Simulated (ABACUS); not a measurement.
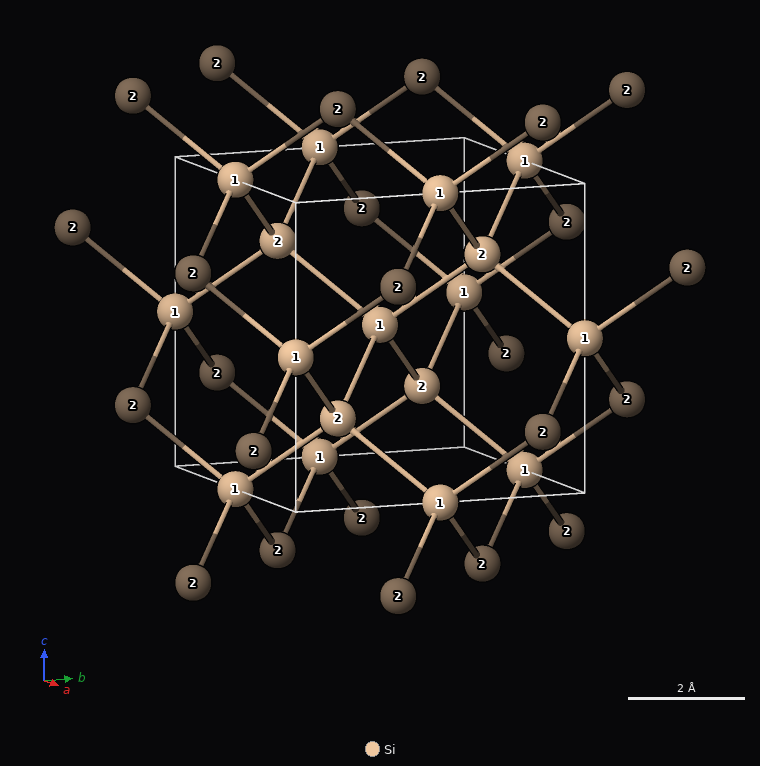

Figure 1. The input geometry (ball-and-stick view of the cell 4 times as large as that of the calculation, set on its symmetry axes, seen slightly off an axis; neighbours outside the cell are drawn fainter; atoms are numbered from 1 in the order of the input).

## Si: geometry relaxation (part 1 of 2)

- system: Si (Fd-3m, 2 atoms in the cell)
- method: Kohn-Sham DFT of a periodic cell, PBEsol, GBRV ultrasoft 1.5 PBEsol, no spin polarisation (ABACUS 3.10.1)

The structure derives from a Materials Project entry.

### The input
```
INPUT_PARAMETERS
suffix              Si
calculation         cell-relax
basis_type          pw
pseudo_dir          ./
symmetry            1
dft_functional      pbesol
ecutwfc             40
pseudo_rcut         10
nspin               1
nbands              8
ks_solver           dav
smearing_method     fd
smearing_sigma      0.00367493
scf_thr             1e-08
scf_nmax            100
mixing_type         broyden
mixing_beta         0.7
cal_force           1
cal_stress          1
ecutrho             320
relax_nmax          60
force_thr_ev        0.02
relax_method        cg
out_stru            1
stress_thr          0.2
kpar                4
```

### File STRU
```
ATOMIC_SPECIES
Si 28.0850 si_pbesol_v1.uspp.F.UPF

LATTICE_CONSTANT
7.2740828278

LATTICE_VECTORS
0.0000000000 0.7071067812 0.7071067812
0.7071067812 0.0000000000 0.7071067812
0.7071067812 0.7071067812 0.0000000000

ATOMIC_POSITIONS
Cartesian

Si
0.0
2
0.7071067812 0.7071067812 0.7071067812 1 1 1
1.0606601718 1.0606601718 1.0606601718 1 1 1
```

### File KPT
```
K_POINTS
0
Gamma
6 6 6 0 0 0
```

Launch command:
```bash
OMP_NUM_THREADS=1 mpirun -np 4 abacus > log
```

### Log
```
ABACUS v3.10.1

               Atomic-orbital Based Ab-initio Computation at UStc

 ------------------------------------------------------------------------------------

 READING GENERAL INFORMATION
                           global_out_dir = OUT.Si/
                           global_in_card = INPUT
                               pseudo_dir = ./
                              orbital_dir =
                                    DSIZE = 4
                                    GSIZE = 1

 READING UNITCELL INFORMATION
                                    ntype = 1
                  lattice constant (Bohr) = 7.27408
              lattice constant (Angstrom) = 3.84928

 READING ATOM TYPE 1
                               atom label = Si
                      L=0, number of zeta = 1
                      L=1, number of zeta = 1
                      L=2, number of zeta = 1
             number of atom for this type = 2

                        TOTAL ATOM NUMBER = 2
CARTESIAN COORDINATES ( UNIT =       7.274082827800 Bohr ).
    atom                   x                   y                   z     mag                  vx                  vy                  vz
tauc_Si1            0.7071067812        0.7071067812        0.7071067812  0.0000        0.0000000000        0.0000000000        0.0000000000
tauc_Si2            1.0606601718        1.0606601718        1.0606601718  0.0000        0.0000000000        0.0000000000        0.0000000000

                          Volume (Bohr^3) = 272.157
                             Volume (A^3) = 40.3295

 Lattice vectors: (Cartesian coordinate: in unit of a_0)
                   +0           +0.707107           +0.707107
            +0.707107                  +0           +0.707107
            +0.707107           +0.707107                  +0
 Reciprocal vectors: (Cartesian coordinate: in unit of 2 pi/a_0)
            -0.707107           +0.707107           +0.707107
            +0.707107           -0.707107           +0.707107
            +0.707107           +0.707107           -0.707107
 The esolver type has been set to : ksdft_pw

                PAO radial cut off (Bohr) = 10

 Read in pseudopotential file is si_pbesol_v1.uspp.F.UPF
                     pseudopotential type = US
          exchange-correlation functional = PBEsol
                 nonlocal core correction = 1
                        valence electrons = 4
                                     lmax = 2
                           number of zeta = 2
                     number of projectors = 6
                           L of projector = 0
                           L of projector = 0
                           L of projector = 1
                           L of projector = 1
                           L of projector = 2
                           L of projector = 2
 XC functional updated to : pbesol
          exchange-correlation functional = PBESOL
     initial pseudo atomic orbital number = 8

 SETUP THE ELECTRONS NUMBER
            electron number of element Si = 4
      total electron number of element Si = 8
            AUTOSET number of electrons:  = 8
                           occupied bands = 4
                                   NBANDS = 8
                                   NLOCAL = 18

 SETUP THE PLANE WAVE BASIS
 energy cutoff for charge/potential (unit:Ry) = 160
            fft grid for charge/potential = [ 30, 30, 30 ]
                        fft grid division = [ 1, 1, 1 ]
        big fft grid for charge/potential = [ 45, 45, 45 ]
                                     nbxx = 91125
                                     nrxx = 27000

 SETUP PLANE WAVES FOR CHARGE/POTENTIAL
                    number of plane waves = 9377
                         number of sticks = 583

 PARALLEL PW FOR CHARGE/POTENTIAL
     PROC   COLUMNS(POT)             PW
        1            583           9377
 --------------- sum -------------------
        1            583           9377
                            number of |g| = 146
                                  max |g| = 214
                                  min |g| = 0

 energy cutoff for dense charge/potential (unit:Ry) = 320
      fft grid for dense charge/potential = [ 45, 45, 45 ]
                                     nrxx = 91125

 SETUP PLANE WAVES FOR dense CHARGE/POTENTIAL
                    number of plane waves = 26301
                         number of sticks = 1159

 PARALLEL PW FOR dense CHARGE/POTENTIAL
     PROC   COLUMNS(POT)             PW
        1           1159          26301
 --------------- sum -------------------
        1           1159          26301
                            number of |g| = 289
                                  max |g| = 428
                                  min |g| = 0

----------- Double Check Mixing Parameters Begin ------------
mixing_type: broyden
mixing_beta: 0.7
mixing_gg0: 1
mixing_gg0_min: 0.1
mixing_ndim: 8
----------- Double Check Mixing Parameters End ------------

 LATTICE VECTORS: (CARTESIAN COORDINATE: IN UNIT OF A0)
                   +0           +0.707107           +0.707107
            +0.707107                  +0           +0.707107
            +0.707107           +0.707107                  +0
                       right hand lattice = 1
                                   NORM_A = 1
                                   NORM_B = 1
                                   NORM_C = 1
                           ALPHA (DEGREE) = 60
                           BETA  (DEGREE) = 60
                           GAMMA (DEGREE) = 60

 The lattice vectors have been changed (STRU_SIMPLE.cif)

(for optimal symmetric configuration:)
                             BRAVAIS TYPE = 3
                     BRAVAIS LATTICE NAME = 03. Cubic F (face-centered)
                                    ibrav = 3
                                    IBRAV = 3
                                  BRAVAIS = FACE CENTERED CUBIC
                       LATTICE CONSTANT A = 1.41421
Original cell was already a primitive cell.
                        ROTATION MATRICES = 48
              PURE POINT GROUP OPERATIONS = 24
                   SPACE GROUP OPERATIONS = 48
                                       C2 = 3
                                       C3 = 8
                                       C4 = 0
                                       C6 = 0
                                       S1 = 6
                                       S3 = 0
                                       S4 = 6
                                       S6 = 0
                              POINT GROUP = T_d
               POINT GROUP IN SPACE GROUP = O_h

 SETUP K-POINTS
                                    nspin = 1
                   Input type of k points = Monkhorst-Pack(Gamma)
                                   nkstot = 216
                       right hand lattice = 1
(for reciprocal lattice: )
                             BRAVAIS TYPE = 2
                     BRAVAIS LATTICE NAME = 02. Cubic I (body-centered)
                                    ibrav = 2
                       right hand lattice = 1
(for k-lattice: )
                             BRAVAIS TYPE = 2
                     BRAVAIS LATTICE NAME = 02. Cubic I (body-centered)
                                    ibrav = 2
                       right hand lattice = 1
                        ROTATION MATRICES = 48
                               nkstot_ibz = 16
K-POINTS REDUCTION ACCORDING TO SYMMETRY
     IBZ    DIRECT_X    DIRECT_Y    DIRECT_Z  WEIGHT  ibz2bz
       1  0.00000000  0.00000000  0.00000000  0.0046       0
       2  0.16666667  0.16666667  0.16666667  0.0370       1
       3  0.33333333  0.33333333  0.33333333  0.0370       2
       4  0.50000000  0.50000000  0.50000000  0.0185       3
       5  0.16666667  0.16666667  0.00000000  0.0278       7
       6  0.33333333  0.33333333  0.16666667  0.1111       8
       7  0.50000000  0.50000000  0.33333333  0.1111       9
       8  0.50000000  0.33333333  0.33333333  0.1111      10
       9  0.33333333  0.16666667  0.16666667  0.0556      11
      10  0.33333333  0.33333333  0.00000000  0.0278      14
      11  0.50000000  0.50000000  0.16666667  0.1111      15
      12 -0.33333333  0.33333333  0.33333333  0.0556      16
      13  0.50000000  0.50000000  0.00000000  0.0139      21
      14  0.50000000  0.33333333  0.16666667  0.1111      51
      15  0.50000000  0.33333333 -0.33333333  0.1111      52
      16  0.50000000  0.33333333 -0.16666667  0.0556      58

                               nkstot now = 16
[... K-POINTS DIRECT COORDINATES: 16 rows ...]

           k-point number in this process = 4
       minimum distributed K point number = 4
[... stars of the k points ...]

[... K-POINTS CARTESIAN COORDINATES: 4 rows ...]

[... K-POINTS DIRECT COORDINATES: 4 rows ...]

 SETUP PLANE WAVES FOR WAVE FUNCTIONS
     energy cutoff for wavefunc (unit:Ry) = 40
              fft grid for wave functions = [ 30, 30, 30 ]
                    number of plane waves = 1459
                         number of sticks = 163

 PARALLEL PW FOR WAVE FUNCTIONS
     PROC   COLUMNS(POT)             PW
        1            163           1459
 --------------- sum -------------------
        1            163           1459

 SETUP NONLOCAL PSEUDOPOTENTIALS IN PLANE WAVE BASIS
 Si non-local projectors:
 projector 1 L=0
 projector 2 L=0
 projector 3 L=1
 projector 4 L=1
 projector 5 L=2
 projector 6 L=2
      TOTAL NUMBER OF NONLOCAL PROJECTORS = 36

 Init Non-Local PseudoPotential table :
 Init Non-Local-Pseudopotential done.

                                     npwx = 1211

 Make real space PAO into reciprocal space.
       max mesh points in Pseudopotential = 717
     dq(describe PAO in reciprocal space) = 0.01
                                    max q = 1272

 number of pseudo atomic orbitals for Si is 2
WARNING: norm of atomic wavefunction # 2 of atomic type Si is 0.999839, renormalized

 -------------------------------------------
 STEP OF RELAXATION : 1
 -------------------------------------------
                                 init_chg = atomic

 PW ALGORITHM --------------- ION=   1  ELEC=   1--------------------------------

 Notice: Threshold on eigenvalues was too large.
 hsover_error=0.08 > DRHO=0.0561017
 Origin diag ethr = 0.01
 New diag ethr = 0.000701271

 Density error is 0.0555006006468
                          Error Threshold = 0.000701271057304
----------------------------------------------------------
     Energy           Rydberg                 eV
----------------------------------------------------------
 E_KohnSham     -19.1166644059       -260.0955626738
 E_Harris       -18.9080269205       -257.2569040559
 E_Fermi        0.4411912873         6.0027154156
----------------------------------------------------------

 PW ALGORITHM --------------- ION=   1  ELEC=   2--------------------------------

 Density error is 0.00405840119361
                          Error Threshold = 0.000693757508085
----------------------------------------------------------
     Energy           Rydberg                 eV
----------------------------------------------------------
 E_KohnSham     -19.1176855324       -260.1094558130
 E_Harris       -19.0560184518       -259.2704321373
 E_Fermi        0.4598143225         6.2560948076
----------------------------------------------------------

 PW ALGORITHM --------------- ION=   1  ELEC=   3--------------------------------

 Density error is 3.81212948109e-05
                          Error Threshold = 5.07300149202e-05
----------------------------------------------------------
     Energy           Rydberg                 eV
----------------------------------------------------------
 E_KohnSham     -19.1180506593       -260.1144236197
 E_Harris       -19.1173675530       -260.1051294808
 E_Fermi        0.4668429269         6.3517238772
----------------------------------------------------------

 PW ALGORITHM --------------- ION=   1  ELEC=   4--------------------------------

 Density error is 3.37897102044e-06
                          Error Threshold = 4.76516185136e-07
----------------------------------------------------------
     Energy           Rydberg                 eV
----------------------------------------------------------
 E_KohnSham     -19.1180983207       -260.1150720864
 E_Harris       -19.1161521649       -260.0885932777
 E_Fermi        0.4668670835         6.3520525447
----------------------------------------------------------

 PW ALGORITHM --------------- ION=   1  ELEC=   5--------------------------------

 Density error is 4.19352173637e-07
                          Error Threshold = 4.22371377554e-08
----------------------------------------------------------
     Energy           Rydberg                 eV
----------------------------------------------------------
 E_KohnSham     -19.1180990497       -260.1150820043
 E_Harris       -19.1184129808       -260.1193532557
 E_Fermi        0.4671613068         6.3560556575
----------------------------------------------------------

 PW ALGORITHM --------------- ION=   1  ELEC=   6--------------------------------

 Density error is 2.73554850796e-09
                          Error Threshold = 5.24190217046e-09
----------------------------------------------------------
     Energy           Rydberg                 eV
----------------------------------------------------------
 E_KohnSham     -19.1180991061       -260.1150827713
 E_KS(sigma->0) -19.1180960998       -260.1150418690
 E_Harris       -19.1180929411       -260.1149988922
 E_band         0.5980665191         8.1371124422
 E_one_elec     5.0538208020         68.7607595775
 E_Hartree      1.1052302080         15.0374284309
 E_xc           -8.5204850839        -115.9271468645
 E_Ewald        -16.7566590197       -227.9860421107
 E_entropy(-TS) -0.0000060125        -0.0000818045
 E_descf        0.0000000000         0.0000000000
 E_exx          0.0000000000         0.0000000000
 E_Fermi        0.4671448250         6.3558314114
----------------------------------------------------------

 charge density convergence is achieved
 final etot is -260.11508277 eV
 EFERMI = 6.3558314114 eV

 STATE ENERGY(eV) AND OCCUPATIONS    NSPIN == 1
[... levels at 4 further k points ...]

------------------------------------------------------------------------------------------
 TOTAL-FORCE (eV/Angstrom)
```
